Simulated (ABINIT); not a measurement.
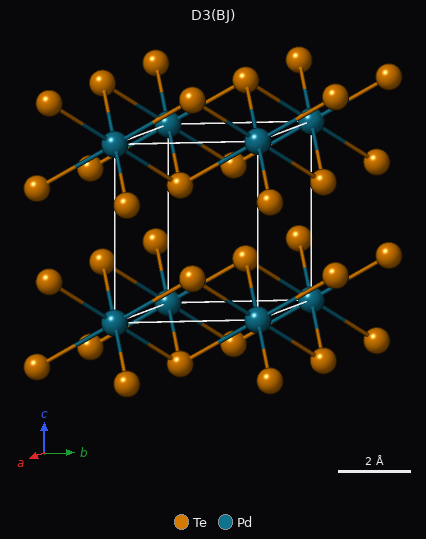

Solid Te$_{2}$Pd (set up in P-3m1), relaxed (cell and atoms) with several dispersion corrections. The picture shows the result with D3(BJ). A ball-and-stick model of the cell of the calculation, seen slightly off an axis.

Computed with ABINIT 10.8.3: PBE, JTH PAW PBE v2.0. (plane-wave cutoff 598.7 eV; k-point mesh 6 × 6 × 4; occupations fermi-dirac; smearing width 0.05 eV; no spin polarisation)

```
dispersion correction  volume (Å³/atom)  a (Å)  c (Å)
               D3(BJ)            24.017  4.055  5.060
                   D2            24.055  4.033  5.124
                   D3            24.187  4.082  5.029
                 none                 ?      ?      ?
```

Q: Estimate the missing row from the others, and compare with the calculation.

A: With none the volume is the largest of the series, above D3 (24.187). The calculation gives 25.540 Å³/atom (a = 4.110 Å, c = 5.238 Å). In order of volume: D3(BJ) < D2 < D3 < none; the spread is 6.3 %.

Wall-clock times with 3 atoms in the input: PBE cell relaxation, 11 min; PBE+D3(BJ) cell relaxation, 12 min; PBE+D3 cell relaxation, 13 min; PBE+D2 cell relaxation, 14 min. They ran on one thread of Arm Neoverse V1. The times give a sense of scale, and aren't a controlled comparison. The hosts were shared with other jobs, which can slow a run.
